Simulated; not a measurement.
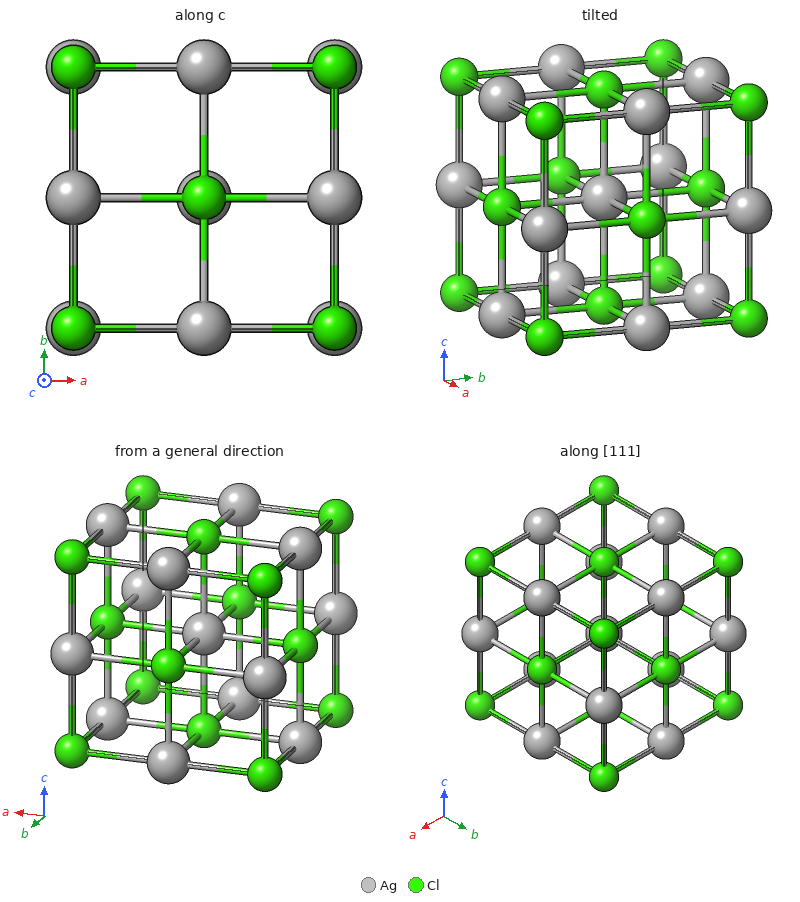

This ball-and-stick model is shown along the c axis, slightly off an axis, from a general direction and along [111]. Thin lines show the conventional unit cell, with boundary atoms drawn in all their periodic places.

Question: What composition does the cell have?

Answer: AgCl. The cell holds 4 Ag, 4 Cl, counting shared atoms by their share.

Question: Identify the Bravais lattice.

Answer: Face-centred cubic.

Question: Which textbook structure type do you recognise?

Answer: Rock salt (NaCl type).

Source of the structure: a structure as deposited in the Crystallography Open Database. What is shown is the relaxed result from DFT PBE, scalar-relativistic, plane waves, PAW.

Time and hardware: a run of the PBE cell relaxation behind this (2 atoms in its input) took 2.1 s on one thread of Intel Xeon 6975P-C (Granite Rapids), with a peak memory of 0.35 GiB. The host was shared, and the program was a development build.
